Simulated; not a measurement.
## Geometry relaxation of Li (part 1 of 2)

- system: Li (slab, 5 atoms in the cell)
- method: DFT r2SCAN, scalar-relativistic, plane waves, PAW, no spin polarisation

The structure derives from an entry of the Crystallography Open Database. The input holds or restrains some coordinates. It belongs to a series of runs on one base structure; here: clean slab, lower half held. Figures and captions count atoms from 1; the log counts them from 0 in places.

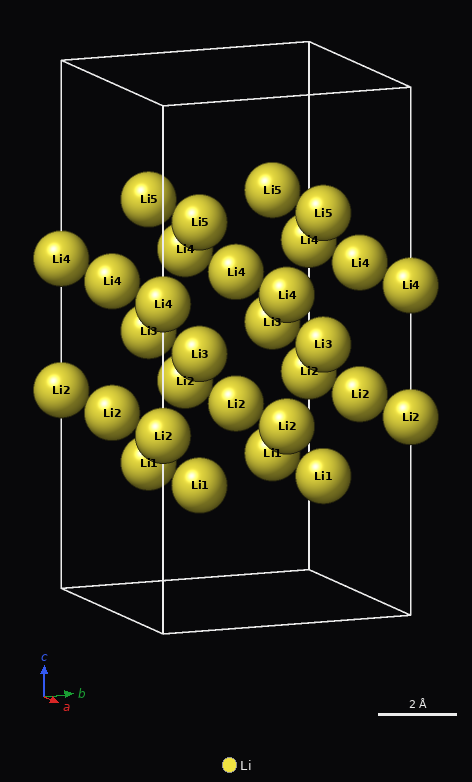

*The input geometry (spheres-only view of the 2 × 2 repeat of the cell, with the vacuum cut short, seen slightly off an axis; atoms are numbered from 1 in the order of the input). An atom can appear more than once, as a periodic image.*

Input file:
```yaml
crystal:
  lattice:
    - [3.4770929272, 0.0, 0.0]
    - [0.0, 3.4770929272, 0.0]
    - [0.0, 0.0, 23.9541858545]
  atoms:
    - { symbol: Li, position: [0.5, 0.5, 0.3548440365] }
    - { symbol: Li, position: [0.0, 0.0, 0.4274220183] }
    - { symbol: Li, position: [0.5, 0.5, 0.5] }
    - { symbol: Li, position: [0.0, 0.0, 0.5725779817] }
    - { symbol: Li, position: [0.5, 0.5, 0.6451559635] }
basis:
  ecutwfc: 500
kpoints:
  mp_grid: { grid: [8, 8, 1] }
hamiltonian:
  xc: r2scan
scf:
  occupations: { method: gaussian, width: 0.1 }
output:
  forces: true
  eigenvalues: true
  write_density: true
  write_potential: true
  elf: true
  volumetric_format: npy
relax:
  adjacent_minimum: "off"
  f_tol: 0.03
  max_steps: 70
  constraints: [{ sites: [0, 1] }]
efield:
  axis: 3
  dipole_correction: true
  ramp_width: 0.04
```

Run on 1 thread of an x86-64 CPU, shared host.

Launch command:
```bash
dft run input.yaml --threads 1 --pin off --max-ram 3072MiB --backend cpu --events-out ev --progress --plain --runs-dir out
```

Output:
```
Engine: dft, x86_64-unknown-linux-gnu
Pseudopotentials: kind: paw
Pseudopotential: Li, paw, valence charge 3, recommended cutoff 500 eV (meta_gga), Li.paw
Functional definition: r2SCAN
  parameter k0 = 0.174
  parameter k1 = 0.065
  parameter a1 = 4.9479
  exchange = r2scan_x(k0 = k0, k1 = k1, a1 = a1)
  correlation = r2scan_c
Crystal: 5 atoms, lattice volume = 289.610 Å³
Basis set: ecut = 500 eV, 7327 PW (Γ), exchange–correlation on 108×108×720 points (64 copies of the dense FFT grid, shifted against one another)
Bands: 13, of which v1, the nominal top of the filled ones, is band 8 counted from 1 (7 counted from 0)
Symmetry: 8 space group operations
k-points: 15 of 64
Non-local potential: Li, projectors of the file, l = 0: 3, l = 1: 2, l = 2: 1
PAW form: soft (Blöchl's): semilocal exchange-correlation on the pseudo side does not see the compensation charge
PAW one-centre angular grid: Li, 302 points (default); XC on 327 of its mesh's 2665 points in the sphere
Initial density: superposition of atomic densities (neutral atoms: chi_scale 0, normalization atom), corrected by the library's trained network
Initial wavefunctions: pseudopotential atomic-orbital guess
Functional: x = r2scan, c = r2scan; τ floored in thin density (d = 2e-4 eV/Å³)
SCF iter   1: F=—  HF=-1024.963397 eV  |F-HF|=—  |Δ(HF+E_count)|=         —  Δρ=1.58e-3  dr2=2.11e-2  dr2_τ=1.26e-3  ethr=1.77e-3  p=0.000 e·Å  D=3.82e-14 V/Å  ΔV_dip=-0.00 eV  dr2_dipole=4.10e-10  V_vac-E_F(+/−)=2.81/2.81 eV  ⟨swp⟩=7.5  Hψ=1379  notcnv=0
efield: sawtooth ramp at fractional position 0.9800 (placed from the atoms, in the widest stretch of the axis that holds none; the zero of the levels goes with the place), width 0.0400; the density the first Hamiltonian is built on has a dipole p = 0.000 e·Å; the dipole correction subtracts the counter field D = 3.82e-14 V/Å, which shifts the + side's vacuum level by -0.00 eV against the − side's; the planar-averaged density in the ramp window peaks in size at 1.4e-5 e/Å³
preconditioner: auto → LDOS  [metal: Δε(μ)=0.075 eV  Ē_g=3.641 eV  σ=0.100 eV  W_gap=0.39  n_scr=12 (ndim 8)  ℏωp=4.9 eV  f_vac=0.516  D(μ)=2.93/eV (n_scr^D=10)  β→1.0]
SCF iter   2: F=—  HF=-1024.965323 eV  |F-HF|=—  |Δ(HF+E_count)|=   1.93e-3  Δρ=2.84e-4  dr2=7.41e-4  dr2_τ=6.75e-6  ethr=1.40e-4  p=0.000 e·Å  D=2.64e-6 V/Å  ΔV_dip=-0.00 eV  dr2_dipole=4.37e-9  V_vac-E_F(+/−)=2.89/2.89 eV  ⟨swp⟩=3.0  Hψ=493  notcnv=0  defer=13
SCF iter   3: F=—  HF=-1024.965650 eV  |F-HF|=—  |Δ(HF+E_count)|=   3.27e-4  Δρ=7.88e-5  dr2=8.97e-5  dr2_τ=1.52e-7  ethr=4.94e-6  p=0.000 e·Å  D=1.78e-6 V/Å  ΔV_dip=-0.00 eV  dr2_dipole=3.11e-9  V_vac-E_F(+/−)=2.90/2.90 eV  ⟨swp⟩=2.2  Hψ=254  notcnv=0  defer=13
iter 4 did not close the SCF: its close was put off for the readings that it lacked (scf_convergence_deferred on its scf_iter line)
SCF iter   4: F=-1024.965702 eV  HF=-1024.965699 eV  |F-HF|=2.81e-6  |Δ(HF+E_count)|=   4.90e-5  Δρ=1.75e-5  dr2=4.60e-6  dr2_τ=3.26e-9  ethr=5.98e-7  p=0.000 e·Å  D=7.93e-7 V/Å  ΔV_dip=-0.00 eV  dr2_dipole=1.68e-10  V_vac-E_F(+/−)=2.91/2.91 eV  ⟨swp⟩=1.7  Hψ=204  notcnv=0  defer=13
iter 5 did not close the SCF: its close was put off for the readings that it lacked (scf_convergence_deferred on its scf_iter line)
SCF iter   5: F=-1024.965704 eV  HF=-1024.965704 eV  |F-HF|=3.40e-7  |Δ(HF+E_count)|=   4.40e-6  Δρ=4.95e-6  dr2=4.22e-7  dr2_τ=1.61e-10  ethr=3.07e-8  p=0.000 e·Å  D=3.07e-7 V/Å  ΔV_dip=-0.00 eV  dr2_dipole=3.71e-13  V_vac-E_F(+/−)=2.91/2.91 eV  ⟨swp⟩=1.7  Hψ=206  notcnv=0  defer=13
SCF iter   6: F=-1024.965704 eV  HF=-1024.965704 eV  |F-HF|=3.44e-8  |Δ(HF+E_count)|=   3.99e-7  Δρ=1.66e-6  dr2=3.28e-8  dr2_τ=2.10e-11  ethr=2.82e-9  p=0.000 e·Å  D=9.64e-8 V/Å  ΔV_dip=-0.00 eV  dr2_dipole=5.10e-14  V_vac-E_F(+/−)=2.91/2.91 eV  ⟨swp⟩=9.3  Hψ=1202  notcnv=0
SCF 1 converged in 6 iterations: F = -1024.965704 eV  dr2 = 3.28e-8
  greatest PAW one-centre occupation: 0.999 electrons in one spin orbital (limit 2), on the Li atom at site 2 (counted from 0), in its partial waves of l = 0
relax step   1: F+E_penalty+E_count = -1024.96570395 eV  Δ(F+E_penalty+E_count) = +0.000e0 eV  max|allowed force component| = 8.965e-2 eV/Å  Δτ_max = 0.0000 Å  (6 SCF iters, dr2 threshold 2.25e-5 eV, accepted)
Initial density: handed on by an earlier stage of this run
Initial wavefunctions: those handed on with the density
iter 1 solved again at ethr=5.74e-5 eV; its pass at ethr=3.10e-3 eV (dr2=8.61e-3 eV) is discarded
SCF iter   1: F=—  HF=-1024.971790 eV  |F-HF|=—  |Δ(HF+E_count)|=         —  Δρ=6.04e-4  dr2=6.36e-3  dr2_τ=4.42e-3  ethr=5.74e-5  p=-0.000 e·Å  D=-2.24e-7 V/Å  ΔV_dip=0.00 eV  dr2_dipole=1.14e-6  V_vac-E_F(+/−)=2.91/2.91 eV  ⟨swp⟩=1.0  Hψ=996  notcnv=0  defer=10
efield: sawtooth ramp at fractional position 0.9800 (handed on by an earlier solve), width 0.0400; the density the first Hamiltonian is built on has a dipole p = -0.000 e·Å; the dipole correction subtracts the counter field D = -2.24e-7 V/Å, which shifts the + side's vacuum level by +0.00 eV against the − side's; the planar-averaged density in the ramp window peaks in size at 2.0e-6 e/Å³
preconditioner: auto → LDOS  [metal: Δε(μ)=0.031 eV  Ē_g=3.670 eV  σ=0.100 eV  W_gap=0.17  n_scr=12 (ndim 8)  ℏωp=4.9 eV  f_vac=0.510  D(μ)=3.09/eV (n_scr^D=10)  β→1.0]
SCF iter   2: F=—  HF=-1024.970541 eV  |F-HF|=—  |Δ(HF+E_count)|=   1.25e-3  Δρ=2.46e-4  dr2=6.05e-4  dr2_τ=2.27e-6  ethr=4.24e-5  p=-0.001 e·Å  D=-3.21e-4 V/Å  ΔV_dip=0.01 eV  dr2_dipole=7.07e-5  V_vac-E_F(+/−)=2.94/2.93 eV  ⟨swp⟩=2.2  Hψ=367  notcnv=0  defer=10
SCF iter   3: F=—  HF=-1024.970711 eV  |F-HF|=—  |Δ(HF+E_count)|=   1.70e-4  Δρ=7.85e-5  dr2=8.92e-5  dr2_τ=1.25e-7  ethr=4.03e-6  p=0.000 e·Å  D=1.23e-4 V/Å  ΔV_dip=-0.00 eV  dr2_dipole=1.41e-5  V_vac-E_F(+/−)=2.93/2.93 eV  ⟨swp⟩=1.7  Hψ=220  notcnv=0  defer=10
SCF iter   4: F=—  HF=-1024.970713 eV  |F-HF|=—  |Δ(HF+E_count)|=   1.58e-6  Δρ=2.29e-5  dr2=9.54e-6  dr2_τ=1.24e-8  ethr=5.95e-7  p=0.001 e·Å  D=4.48e-4 V/Å  ΔV_dip=-0.01 eV  dr2_dipole=1.45e-6  V_vac-E_F(+/−)=2.92/2.93 eV  ⟨swp⟩=1.6  Hψ=199  notcnv=0  defer=12
SCF iter   5: F=—  HF=-1024.970715 eV  |F-HF|=—  |Δ(HF+E_count)|=   2.25e-6  Δρ=4.35e-6  dr2=3.65e-7  dr2_τ=2.73e-10  ethr=6.36e-8  p=0.001 e·Å  D=6.68e-4 V/Å  ΔV_dip=-0.02 eV  dr2_dipole=5.09e-10  V_vac-E_F(+/−)=2.92/2.93 eV  ⟨swp⟩=1.7  Hψ=195  notcnv=0  defer=12
SCF iter   6: F=-1024.970715 eV  HF=-1024.970715 eV  |F-HF|=3.74e-8  |Δ(HF+E_count)|=   2.92e-7  Δρ=1.49e-6  dr2=6.11e-8  dr2_τ=2.89e-11  ethr=6.67e-10  p=0.001 e·Å  D=7.48e-4 V/Å  ΔV_dip=-0.02 eV  dr2_dipole=5.03e-9  V_vac-E_F(+/−)=2.92/2.93 eV  ⟨swp⟩=11.8  Hψ=1223  notcnv=0
SCF 2 converged in 6 iterations: F = -1024.970715 eV  dr2 = 6.11e-8
relax step   2: F+E_penalty+E_count = -1024.97071516 eV  Δ(F+E_penalty+E_count) = -5.011e-3 eV  max|allowed force component| = 2.327e-2 eV/Å  Δτ_max = 0.0974 Å  (6 SCF iters, accepted)
SCF iter   1: F=—  HF=-1024.964674 eV  |F-HF|=—  |Δ(HF+E_count)|=         —  Δρ=3.41e-4  dr2=3.44e-3  dr2_τ=1.52e-3  ethr=1.45e-4  p=0.001 e·Å  D=7.48e-4 V/Å  ΔV_dip=-0.02 eV  dr2_dipole=2.55e-6  V_vac-E_F(+/−)=2.92/2.94 eV  ⟨swp⟩=2.9  Hψ=654  notcnv=0  defer=11
efield: sawtooth ramp at fractional position 0.9800 (handed on by an earlier solve), width 0.0400; the density the first Hamiltonian is built on has a dipole p = 0.001 e·Å; the dipole correction subtracts the counter field D = 7.48e-4 V/Å, which shifts the + side's vacuum level by -0.02 eV against the − side's; the planar-averaged density in the ramp window peaks in size at 2.2e-6 e/Å³
preconditioner: auto → LDOS  [metal: Δε(μ)=0.035 eV  Ē_g=3.660 eV  σ=0.100 eV  W_gap=0.20  n_scr=12 (ndim 8)  ℏωp=4.9 eV  f_vac=0.506  D(μ)=3.06/eV (n_scr^D=10)  β→1.0]
SCF iter   2: F=—  HF=-1024.971523 eV  |F-HF|=—  |Δ(HF+E_count)|=   6.85e-3  Δρ=1.95e-4  dr2=3.03e-3  dr2_τ=1.63e-6  ethr=2.29e-5  p=0.001 e·Å  D=8.62e-4 V/Å  ΔV_dip=-0.02 eV  dr2_dipole=1.39e-3  V_vac-E_F(+/−)=2.93/2.95 eV  ⟨swp⟩=2.0  Hψ=496  notcnv=0  defer=13
SCF iter   3: F=—  HF=-1024.971448 eV  |F-HF|=—  |Δ(HF+E_count)|=   7.45e-5  Δρ=1.03e-4  dr2=8.57e-4  dr2_τ=2.96e-7  ethr=2.02e-5  p=0.001 e·Å  D=7.77e-4 V/Å  ΔV_dip=-0.02 eV  dr2_dipole=4.15e-4  V_vac-E_F(+/−)=2.93/2.95 eV  ⟨swp⟩=1.0  Hψ=182  notcnv=0  defer=13
SCF iter   4: F=—  HF=-1024.971416 eV  |F-HF|=—  |Δ(HF+E_count)|=   3.22e-5  Δρ=1.65e-5  dr2=4.22e-6  dr2_τ=2.61e-8  ethr=5.71e-6  p=0.001 e·Å  D=6.67e-4 V/Å  ΔV_dip=-0.02 eV  dr2_dipole=9.80e-7  V_vac-E_F(+/−)=2.93/2.94 eV  ⟨swp⟩=1.0  Hψ=182  notcnv=0  defer=13
SCF iter   5: F=—  HF=-1024.971399 eV  |F-HF|=—  |Δ(HF+E_count)|=   1.67e-5  Δρ=5.77e-6  dr2=3.03e-7  dr2_τ=3.54e-10  ethr=2.81e-8  p=0.001 e·Å  D=7.17e-4 V/Å  ΔV_dip=-0.02 eV  dr2_dipole=1.46e-8  V_vac-E_F(+/−)=2.93/2.94 eV  ⟨swp⟩=1.7  Hψ=202  notcnv=0  defer=13
SCF iter   6: F=-1024.971400 eV  HF=-1024.971400 eV  |F-HF|=1.34e-8  |Δ(HF+E_count)|=   1.89e-7  Δρ=1.34e-6  dr2=4.21e-8  dr2_τ=3.82e-11  ethr=6.67e-10  p=0.001 e·Å  D=7.39e-4 V/Å  ΔV_dip=-0.02 eV  dr2_dipole=7.35e-9  V_vac-E_F(+/−)=2.92/2.94 eV  ⟨swp⟩=11.4  Hψ=1204  notcnv=0
SCF 3 converged in 6 iterations: F = -1024.971400 eV  dr2 = 4.21e-8
relax step   3: F+E_penalty+E_count = -1024.97139962 eV  Δ(F+E_penalty+E_count) = -6.845e-4 eV  max|allowed force component| = 1.908e-3 eV/Å  Δτ_max = 0.0498 Å  (6 SCF iters, accepted)
iter 1 solved again at ethr=2.81e-10 eV; its pass at ethr=3.10e-3 eV (dr2=4.22e-8 eV) is discarded
SCF iter   1: F=—  HF=-1024.971400 eV  |F-HF|=—  |Δ(HF+E_count)|=         —  Δρ=1.34e-6  dr2=4.20e-8  dr2_τ=3.82e-11  ethr=2.81e-10  p=0.001 e·Å  D=7.39e-4 V/Å  ΔV_dip=-0.02 eV  dr2_dipole=7.36e-9  V_vac-E_F(+/−)=2.92/2.94 eV  ⟨swp⟩=1.0  Hψ=1153  notcnv=0
efield: sawtooth ramp at fractional position 0.9800 (kept from the solve that this one continues, or follows in the run), width 0.0400; the density the first Hamiltonian is built on has a dipole p = 0.001 e·Å; the dipole correction subtracts the counter field D = 7.39e-4 V/Å, which shifts the + side's vacuum level by -0.02 eV against the − side's; the planar-averaged density in the ramp window peaks in size at 2.2e-6 e/Å³
preconditioner: auto → LDOS  [metal: Δε(μ)=0.031 eV  Ē_g=3.658 eV  σ=0.100 eV  W_gap=0.17  n_scr=12 (ndim 8)  ℏωp=4.9 eV  f_vac=0.508  D(μ)=3.08/eV (n_scr^D=10)  β→1.0]
SCF iter   2: F=-1024.971400 eV  HF=-1024.971400 eV  |F-HF|=2.75e-9  |Δ(HF+E_count)|=   1.16e-8  Δρ=6.64e-7  dr2=8.59e-9  dr2_τ=6.98e-12  ethr=2.80e-10  p=0.001 e·Å  D=7.44e-4 V/Å  ΔV_dip=-0.02 eV  dr2_dipole=5.29e-10  V_vac-E_F(+/−)=2.92/2.94 eV  ⟨swp⟩=7.5  Hψ=904  notcnv=0
SCF 4 converged in 2 iterations: F = -1024.971400 eV  dr2 = 8.59e-9
```

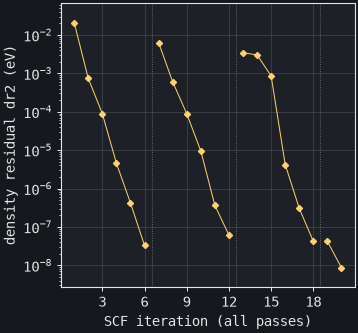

*Convergence of the self-consistent field: density residual dr2 against the SCF iteration. Dotted lines part the SCF passes that the log prints in full.*

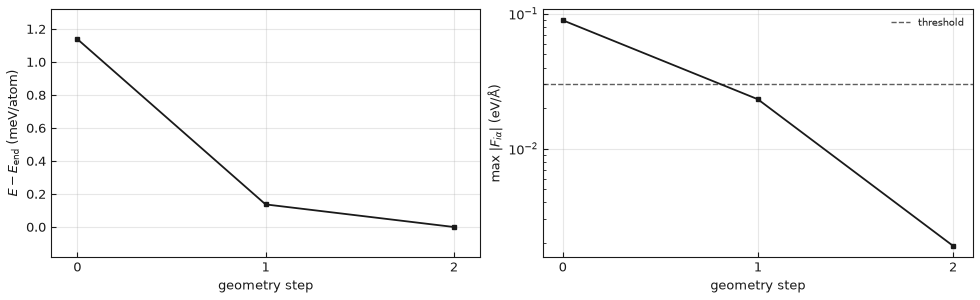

*Progress of the restrained relaxation, step by step (the first geometry is step 0 here and step 1 in the log).*

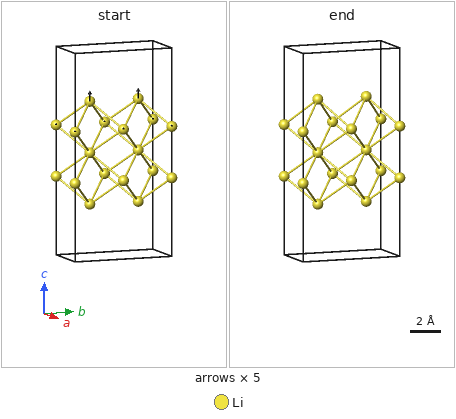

*Before (left) and after (right) the restrained relaxation, at one scale (ball-and-stick view of the 1 × 2 repeat of the cell, with the vacuum cut short, seen slightly off an axis). The black arrows give the displacements, magnified 5 times.*

Li5 moves most: 0.15 Å. The lattice vectors keep their values. Distances before and after: Li4–Li5 3.011 → 3.083 Å. Among the angles that change: Li4–Li5–Li4 109.5° → 105.8°. After 2 geometry steps the energy has fallen by 1.1 meV per atom. The largest force component left free by the constraints goes from 0.09 to 0.0019 eV/Å. (Atoms are counted from 1 in the order of the input.)

A run of the r2SCAN relaxation behind this (5 atoms in its input) took 55 s of wall time on one thread (processor not recorded). The program was a development build.
